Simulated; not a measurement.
# N (P2_13) in the unnamed code: band structure with HSE06

Aim: the band structure of N with HSE06.

All numbers are computed with the unnamed code; they aren't measurements. Logs are shortened: lines on timing, memory, paths and dates and some standing lists are left out, and cuts for length are marked.

### Step 1. Starting point

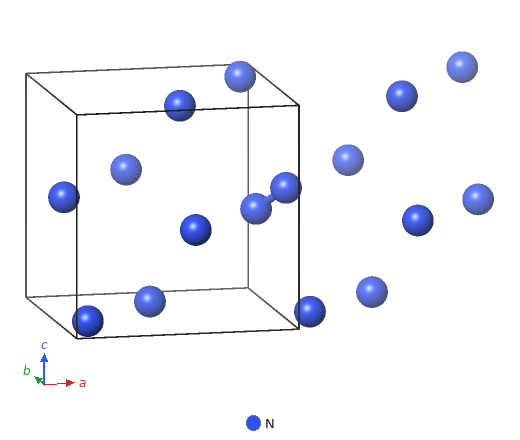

The structure, seen slightly off an axis (nitrogen blue).

### Step 2. Band structure, HSE06

Input file input:

```
crystal:
  lattice:
    - [5.81510172, 0.0, 0.0]
    - [0.0, 5.81510172, 0.0]
    - [0.0, 0.0, 5.81510172]
  atoms:
    - { symbol: "N", position: [0.04586114, 0.45413886, 0.54586114] }
    - { symbol: "N", position: [0.45413886, 0.54586114, 0.04586114] }
    - { symbol: "N", position: [0.54586114, 0.04586114, 0.45413886] }
    - { symbol: "N", position: [0.95413886, 0.95413886, 0.95413886] }
    - { symbol: "N", position: [0.93609856, 0.56390144, 0.43609856] }
    - { symbol: "N", position: [0.56390144, 0.43609856, 0.93609856] }
    - { symbol: "N", position: [0.43609856, 0.93609856, 0.56390144] }
    - { symbol: "N", position: [0.06390144, 0.06390144, 0.06390144] }
hamiltonian:
  xc: hse06
  pseudopotentials: { kind: paw }
kpoints:
  mp_grid: { grid: [4, 4, 4] }
  band_path:
    path:
      - [[0.0, 0.0, 0.0], [0.0, 0.5, 0.0], [0.5, 0.5, 0.0], [0.0, 0.0, 0.0], [0.5, 0.5, 0.5], [0.0, 0.5, 0.0]]
      - [[0.5, 0.5, 0.0], [0.5, 0.5, 0.5]]
    npoints: 4
scf:
  occupations: { method: fermi_dirac, width: 0.05 }
  n_extra_bands: 20
output:
  forces: true
  stress: true
  eigenvalues: true
  fatbands: false
```

Potentials or basis: unnamed-code PAW.

Output:

```text
Warning: output.stress: scf.convergence.dr2_threshold = 1e-7 eV (the SCF's general default) is looser than the 8e-10 eV advised for a printed stress (1e-10 eV for each atom of the cell: 8). What an SCF threshold leaves in a stress goes as its square root, and in the free energy as the threshold itself, and one threshold admits the most on a small cell: of the crystals measured, under no hybrid functional and no lock of the moments, on runs that ended without the residual-converged pass, on stresses that held no estimate of that error, the worst erred by over 100 MPa in a component at 1e-7 eV an atom and by under 5 at 1e-10. Set scf.convergence.dr2_threshold to 8e-10 eV or tighter. The threshold is an SCF's pass mark: one that does not reach it within its budget of iterations ends unconverged, or closes short of it on a stop that the run arms, and scf.convergence.dr2_threshold's page says what that costs each kind of run
Warning: output.stress: scf.exx.energy_threshold = 1e-6 eV is looser than the 8e-8 eV advised for a stress under a hybrid functional (1e-8 eV for each atom of the cell: 8). Every SCF of the exchange loop can meet its threshold on dr2 while the loop round them stops early: no threshold on dr2 bounds what that leaves in the stress. Set scf.exx.energy_threshold to 8e-8 eV or tighter. The threshold is the loop's pass mark: a loop that does not reach it within its budget of cycles ends unconverged, and scf.exx.energy_threshold's page has the law
scf.n_extra_bands = 20 over 20 filled bands (N_el = 40.0): the run solves 40 bands
GPUs: using 1 of 1 available (devices: 1).
Engine: dft, x86_64-unknown-linux-gnu
Pseudopotentials: kind: paw
Pseudopotential: N, paw, valence charge 5, recommended cutoff 420 eV (normal), N.paw
Functional definition: HSE06
  parameter a = 0.25
  parameter omega = 0.11/bohr
  exchange = pbe_x - a*pbe_x_sr(omega) + a*exact_x_sr(omega)
  correlation = pbe_c
device memory: the entry about to start is reckoned to put 1.6 GiB on a device that reports 56.7 GiB free (of which the cap on the GPU budget leaves the run 18.0 GiB)
GPU FFT provider: cuFFT
GPU libraries: cuBLAS 13.8.2, cuFFT 12.4.0, cuSOLVER 12.3.4
Crystal: 8 atoms, lattice volume = 196.640 Å³
Basis set: ecut = 420 eV, 3887 PW (Γ), exchange–correlation on 80×80×80 points (8 copies of the dense FFT grid, shifted against one another)
Bands: 40, of which v1, the nominal top of the filled ones, is band 20 counted from 1 (19 counted from 0)
Symmetry: 12 space group operations
Space group: P213 (ITA 198), of the structure as read, at distance tolerance 5.8e-5 Å
k-points: 11 of 64 (time reversal used)
Non-local potential: N, projectors of the file, l = 0: 2, l = 1: 2, l = 2: 1
PAW form: soft (Blöchl's): semilocal exchange-correlation on the pseudo side does not see the compensation charge
PAW frozen core: N, regenerated for the run's functional, and the local potential with it (the file was generated under x = pbe(κ = 0.804, μ = 0.2195149727645171), c = pbe(β = 0.06672455060314922))
PAW one-centre angular grid: N, 110 points (default); XC on 64 Gauss nodes
Initial density: superposition of atomic densities (neutral atoms: chi_scale 0, normalization atom), corrected by the library's trained network
Initial wavefunctions: pseudopotential atomic-orbital guess
GPU buffer pool allocated for 64000 grid points (all kernels)
GPU transforms: local potential and band sums: pruned to the plane-wave sphere, on 40×40×40
Functional: x = pbe(κ = 0.804, μ = 0.2195149727645171), c = pbe(β = 0.06672455060314922), warm-up for x = pbe(κ = 0.804, μ = 0.2195149727645171) + 0.25 (exact − pbe) at short range (hse, ω = 0.20786987370883472 Å⁻¹), c = pbe(β = 0.06672455060314922); HSE06 as pw.x's `hse` composes it (authors' and Libxc's form: `xc: wpbeh`)
SCF iter   1: F=—  HF=-3072.170175 eV  |F-HF|=—  |Δ(HF+E_count)|=         —  Δρ=4.16e-3  dr2=3.47e-2  ethr=1.77e-3  ⟨swp⟩=11.9  Hψ=2300  notcnv=0
preconditioner: auto → none  [insulator: Δε(μ)=7.438 eV  Ē_g=16.676 eV  σ=0.050 eV  W_gap=1.00  n_scr=26 (ndim 8)  ℏωp=16.7 eV  f_vac=0.337  D(μ)=0.00/eV (n_scr^D=0)]
iter 2 solved again at ethr=7.23e-6 eV; its pass at ethr=8.67e-5 eV (dr2=2.89e-3 eV) is discarded
SCF iter   2: F=-3072.191792 eV  HF=-3072.188950 eV  |F-HF|=2.84e-3  |Δ(HF+E_count)|=   1.88e-2  Δρ=1.61e-3  dr2=2.93e-3  ethr=7.23e-6  ⟨swp⟩=2.3  Hψ=1973  notcnv=0
SCF 1 stopped early in 2 iterations: F = -3072.191792 eV  dr2 = 2.93e-3
device memory: the entry about to start is reckoned to put 2.2 GiB (of the 2.3 GiB reckoned in all, the device holds 0.1 GiB already) on a device that reports 56.6 GiB free (of which the cap on the GPU budget leaves the run 18.0 GiB)
GPU FFT provider: cuFFT
GPU libraries: cuBLAS 13.8.2, cuFFT 12.4.0, cuSOLVER 12.3.4
Initial density: handed on by an earlier stage of this run
Initial wavefunctions: those handed on with the density
GPU buffer pool allocated for 64000 grid points (all kernels)
GPU transforms: local potential and band sums: pruned to the plane-wave sphere, on 40×40×40
Functional: x = pbe(κ = 0.804, μ = 0.2195149727645171) + 0.25 (exact − pbe) at short range (hse, ω = 0.20786987370883472 Å⁻¹), c = pbe(β = 0.06672455060314922); HSE06 as pw.x's `hse` composes it (authors' and Libxc's form: `xc: wpbeh`)
Exchange kernel: α = 0.2500, screened, ω = 0.2079 Å⁻¹, Wigner–Seitz truncation, v(0) = 1046.6866 eV·Å³, q-mesh 4×4×4, nearest image of the exchange supercell L = 23.26 Å, pair-density grid 30×30×30, without the augmentation charges, whose exchange is taken in its separable form by FFT convolution over the k-point mesh (sized by the pseudopotential files, 40×40×40 at the most), smooth part of the exact exchange by density-matrix convolution in up to 3.50 GiB of GPU memory as planned if the GPU has room (build and FFT work areas not counted)
Frozen-core exchange: fock
SCF iter   1: F=—  HF=-3070.705085 eV  |F-HF|=—  |Δ(HF+E_count)|=         —  Δρ=6.58e-3  dr2=3.37e-2  ethr=7.33e-5  ⟨swp⟩=5.5  Hψ=1819  notcnv=0
preconditioner: auto → none  [insulator: Δε(μ)=9.739 eV  Ē_g=19.055 eV  σ=0.050 eV  W_gap=1.00  n_scr=26 (ndim 8)  ℏωp=16.7 eV  f_vac=0.318  D(μ)=0.00/eV (n_scr^D=0)]
SCF iter   2: F=—  HF=-3070.697353 eV  |F-HF|=—  |Δ(HF+E_count)|=   7.73e-3  Δρ=2.65e-3  dr2=5.16e-3  ethr=7.33e-5  ⟨swp⟩=3.0  Hψ=1043  notcnv=0
SCF iter   3: F=—  HF=-3070.707333 eV  |F-HF|=—  |Δ(HF+E_count)|=   9.98e-3  Δρ=1.44e-3  dr2=2.61e-3  ethr=1.14e-5  ⟨swp⟩=3.4  Hψ=1118  notcnv=0  defer=4
SCF iter   4: F=—  HF=-3070.707201 eV  |F-HF|=—  |Δ(HF+E_count)|=   1.31e-4  Δρ=9.24e-4  dr2=1.80e-3  ethr=6.46e-6  ⟨swp⟩=3.0  Hψ=785  notcnv=0
SCF iter   5: F=—  HF=-3070.706785 eV  |F-HF|=—  |Δ(HF+E_count)|=   4.16e-4  Δρ=2.05e-4  dr2=8.22e-5  ethr=4.44e-6  ⟨swp⟩=2.0  Hψ=660  notcnv=0
SCF iter   6: F=—  HF=-3070.706779 eV  |F-HF|=—  |Δ(HF+E_count)|=   6.14e-6  Δρ=2.69e-5  dr2=2.07e-5  ethr=1.52e-7  ⟨swp⟩=3.0  Hψ=774  notcnv=0
SCF iter   7: F=—  HF=-3070.706912 eV  |F-HF|=—  |Δ(HF+E_count)|=   1.33e-4  Δρ=1.52e-4  dr2=4.16e-5  ethr=1.12e-9  ⟨swp⟩=5.8  Hψ=1782  notcnv=0  defer=2
SCF iter   8: F=-3070.706902 eV  HF=-3070.706902 eV  |F-HF|=2.64e-7  |Δ(HF+E_count)|=   1.02e-5  Δρ=1.73e-5  dr2=1.08e-6  ethr=1.12e-9  ⟨swp⟩=4.2  Hψ=1101  notcnv=0
SCF 2 stopped early in 8 iterations: F = -3070.706902 eV  dr2 = 1.08e-6
  Residual-converged pass: ⟨swp⟩=2.2  Hψ=664  notcnv=0  max |occ|·‖R‖ = 4.1e-6 eV (tolerance 6.7e-6 eV)  dr2=1.08e-6  dr2_onsite=2.34e-8  max |Δocc| = 0.0e0
hybrid outer 1: dexx = +1.141e-2 eV, tail = 4.18e-5 eV
GPU FFT provider: cuFFT
GPU libraries: cuBLAS 13.8.2, cuFFT 12.4.0, cuSOLVER 12.3.4
GPU buffer pool allocated for 64000 grid points (all kernels)
GPU transforms: local potential and band sums: pruned to the plane-wave sphere, on 40×40×40
Exchange kernel: α = 0.2500, screened, ω = 0.2079 Å⁻¹, Wigner–Seitz truncation, v(0) = 1046.6866 eV·Å³, q-mesh 4×4×4, nearest image of the exchange supercell L = 23.26 Å, pair-density grid 30×30×30, without the augmentation charges, whose exchange is taken in its separable form by FFT convolution over the k-point mesh (sized by the pseudopotential files, 40×40×40 at the most), smooth part of the exact exchange by density-matrix convolution in up to 3.50 GiB of GPU memory as planned if the GPU has room (build and FFT work areas not counted)
Frozen-core exchange: fock
SCF iter   1: F=—  HF=-3070.707267 eV  |F-HF|=—  |Δ(HF+E_count)|=         —  Δρ=4.85e-5  dr2=2.70e-6  ethr=5.22e-7  ⟨swp⟩=4.3  Hψ=1004  notcnv=0
preconditioner: auto → none  [insulator: Δε(μ)=9.786 eV  Ē_g=19.089 eV  σ=0.050 eV  W_gap=1.00  n_scr=26 (ndim 8)  ℏωp=16.7 eV  f_vac=0.318  D(μ)=0.00/eV (n_scr^D=0)]
SCF iter   2: F=—  HF=-3070.707267 eV  |F-HF|=—  |Δ(HF+E_count)|=   4.59e-7  Δρ=1.53e-5  dr2=1.80e-7  ethr=4.86e-9  ⟨swp⟩=3.0  Hψ=792  notcnv=0
SCF iter   3: F=—  HF=-3070.707267 eV  |F-HF|=—  |Δ(HF+E_count)|=   4.22e-7  Δρ=3.91e-6  dr2=2.46e-8  ethr=2.92e-10  ⟨swp⟩=4.0  Hψ=895  notcnv=0  defer=9
SCF iter   4: F=-3070.707267 eV  HF=-3070.707267 eV  |F-HF|=4.26e-10  |Δ(HF+E_count)|=   7.47e-9  Δρ=8.92e-7  dr2=1.23e-9  ethr=4.50e-11  ⟨swp⟩=4.1  Hψ=1154  notcnv=0  defer=1
SCF 3 converged in 4 iterations: F = -3070.707267 eV  dr2 = 1.23e-9
  Residual-converged pass: ⟨swp⟩=3.0  Hψ=758  notcnv=0  max |occ|·‖R‖ = 1.3e-6 eV (tolerance 1.3e-6 eV)  dr2=1.19e-9  dr2_onsite=2.70e-11  max |Δocc| = 0.0e0
hybrid outer 2: dexx = +6.396e-7 eV, tail = 1.85e-8 eV, Δε = 1.78e-3 eV (about 3.89e-5 eV left of the loop's levels), ΔF = 3.27e-3 eV/Å (tail 3.93e-4)
device memory: the entry about to start is reckoned to put 1.1 GiB on a device that reports 56.8 GiB free (of which the cap on the GPU budget leaves the run 18.0 GiB)
NSCF: frozen V_eff on 26 k-points, pencils in batches of 32, up to order 176
hybrid SCF converged: 2 outer / 12 inner (+2 warm-up), last move |dexx| = 6.40e-7 eV, tail = 1.85e-8 eV
Stability not checked: this state was not tested for a lower state beside it, because the functional holds exact exchange (a hybrid, or Hartree-Fock), whose exchange loop this test does not read (fock_operator; see scf.lower_state_search)
Free energy (F): -3070.707267 eV
Frozen-core exchange: fock
Harris-Foulkes:  -3070.707267 eV  (|F-HF|=4.26e-10)
Internal energy: -3070.707267 eV  (E = F + TS)
E sigma→0 (E₀):  -3070.707267 eV
Fermi energy:    -2.596647 eV
--- Per-component energies (eV) ---
  E_band       = -504.681267
  E_kinetic    = 1001.492276
  E_local      = -3070.120793  (includes V_loc(G=0)·N_el)
  E_nonlocal   = 377.717771
  E_hartree    = 993.876182
  E_xc         = -370.588637
  E_vxc        = -464.362123  (∫ρ·V_xc dr)
  E_exx        = -103.733190  (= α·E_x^exact, valence–valence)
  E_paw        = -1002.465389  (= ΣΔE_a)
  E_vpaw       = -129.694639  (= ΣTr[D̂ρ^β])
  E_aug_tail   = 0.000678  (compensation charges beyond the density's cutoff)
  E_ewald      = -896.708991
  E_core_change = -0.177173  (= ΣΔE_core)
  E_smearing   = -0.000000  (= −TS)
  E_closure    = -0.000001  (closes the sum)
  Σ components = -3070.707267   (vs F -3070.707267, Δ=0.00e0)
--- Forces (eV/Å), atoms counted from 1 ---
  atom   1  N     -1.46667480     1.46667480    -1.46667480
  atom   2  N      1.46667480    -1.46667480    -1.46667480
  atom   3  N     -1.46667480    -1.46667480     1.46667480
  atom   4  N      1.46667480     1.46667480     1.46667480
  atom   5  N      1.47512258    -1.47512258     1.47512258
  atom   6  N     -1.47512258     1.47512258     1.47512258
  atom   7  N      1.47512258     1.47512258    -1.47512258
  atom   8  N     -1.47512258    -1.47512258    -1.47512258
  max |Σ_I F_I| component: 0.00e0 eV/Å
--- Stress (GPa, compression-positive) ---
       -2.797699      -0.000000      -0.000000
       -0.000000      -2.797699       0.000000
        0.000000       0.000000      -2.797699
  P = ⅓ Tr σ = -2.7977 GPa (-27.977 kbar)
--- Band table (eV; the first three rows and the last of 11) ---
  k-point 0: bands = ["-26.8601", "-26.8159", "-26.8159", "-26.8159", "-11.3141", "-11.3141", "-11.3141", "-11.1866", "-8.7736", "-8.7736", "-8.7736", "-8.5966", "-8.5966", "-8.4532", "-8.4532", "-8.4532", "-8.2881", "-7.5743", "-7.5743", "-7.5743", "2.2313", "2.2313", "2.2313", "3.1503", "3.1503", "3.1503", "3.4574", "3.4574", "5.1525", "8.0148", "8.0148", "8.0148", "9.0337", "9.0337", "9.0337", "9.4883", "9.4883", "9.4883", "11.7075", "11.7075"]
  k-point 1: bands = ["-26.8536", "-26.8227", "-26.8157", "-26.8155", "-11.3174", "-11.3126", "-11.2898", "-11.2039", "-8.7981", "-8.7766", "-8.7555", "-8.6300", "-8.5918", "-8.5786", "-8.4920", "-8.4756", "-8.0473", "-7.6218", "-7.5643", "-7.5638", "2.3399", "2.3435", "2.4339", "3.0920", "3.0960", "3.1971", "3.3176", "3.4146", "5.3066", "7.0031", "7.9623", "8.1638", "8.7420", "9.0397", "9.1272", "9.1359", "9.6838", "10.2371", "11.2334", "11.5162"]
  k-point 2: bands = ["-26.8382", "-26.8382", "-26.8156", "-26.8156", "-11.3133", "-11.3133", "-11.2461", "-11.2461", "-8.8135", "-8.8135", "-8.7035", "-8.7035", "-8.5703", "-8.5703", "-8.5321", "-8.5321", "-7.7797", "-7.7797", "-7.5548", "-7.5548", "2.4929", "2.4929", "2.8682", "2.8682", "3.0298", "3.0298", "3.3074", "3.3074", "5.9210", "5.9210", "8.0788", "8.0788", "8.6679", "8.6679", "9.0027", "9.0027", "10.2647", "10.2647", "11.3247", "11.3247"]
  k-point 10: bands = ["-26.8266", "-26.8266", "-26.8266", "-26.8266", "-11.3027", "-11.3027", "-11.3027", "-11.3027", "-8.7755", "-8.7755", "-8.7755", "-8.7755", "-8.4449", "-8.4449", "-8.4449", "-8.4449", "-7.7411", "-7.7411", "-7.7411", "-7.7411", "2.8896", "2.8896", "2.8896", "2.8896", "3.1092", "3.1092", "3.1092", "3.1092", "6.7649", "6.7649", "6.7649", "6.7649", "7.9447", "7.9447", "7.9447", "7.9447", "12.6253", "12.6253", "12.6253", "12.6253"]
```

Run time: 52 s. Hardware: 1 × NVIDIA H100 80GB HBM3 with 2 threads of AMD EPYC 7R13 (Zen 3), shared host; peak memory 2.3 GiB.

Results:

| Quantity | Value |
| --- | --- |
| Free energy | -3070.7073 eV |
| Pressure | -2.8 GPa |
| Largest force | 2.555 eV/Å |
| Band gap on the k mesh | 9.79 eV, indirect (least direct gap 9.81 eV) |
| Band gap along the path | 9.79 eV, indirect (least direct gap 9.81 eV) |

Forces on the atoms (eV/Å):
```
N   -1.467  1.467 -1.467
N    1.467 -1.467 -1.467
N   -1.467 -1.467  1.467
N    1.467  1.467  1.467
N    1.475 -1.475  1.475
N   -1.475  1.475  1.475
N    1.475  1.475 -1.475
N   -1.475 -1.475 -1.475
```

Levels at the corners of the path, in eV from the valence-band top:
```csv
point,band 16,band 17,band 18,band 19,band 20,band 21,band 22,band 23,band 24,band 25
Γ,-0.90,-0.73,-0.02,-0.02,-0.02,9.79,9.79,9.79,10.71,10.71
X,-0.98,-0.22,-0.22,0.00,0.00,10.05,10.05,10.42,10.42,10.58
M,-0.95,-0.14,-0.14,-0.10,-0.10,10.42,10.42,10.44,10.44,10.59
Γ,-0.90,-0.73,-0.02,-0.02,-0.02,9.79,9.79,9.79,10.71,10.71
R,-0.89,-0.19,-0.19,-0.19,-0.19,10.44,10.44,10.44,10.44,10.66
X,-0.98,-0.22,-0.22,0.00,0.00,10.05,10.05,10.42,10.42,10.58
M,-0.95,-0.14,-0.14,-0.10,-0.10,10.42,10.42,10.44,10.44,10.59
R,-0.89,-0.19,-0.19,-0.19,-0.19,10.44,10.44,10.44,10.44,10.66
```

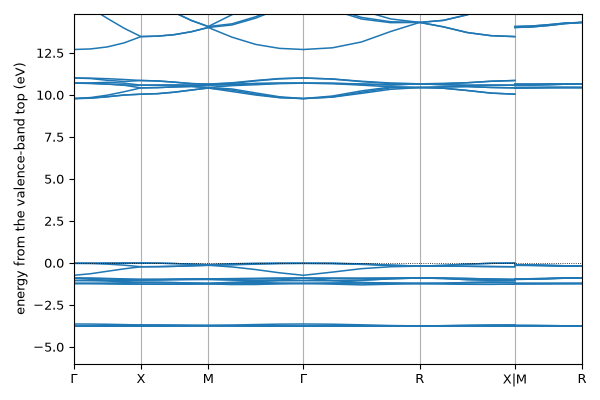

Bands along the path. Deeper bands lie below the picture.

Caveat: the thresholds are loose for stress.
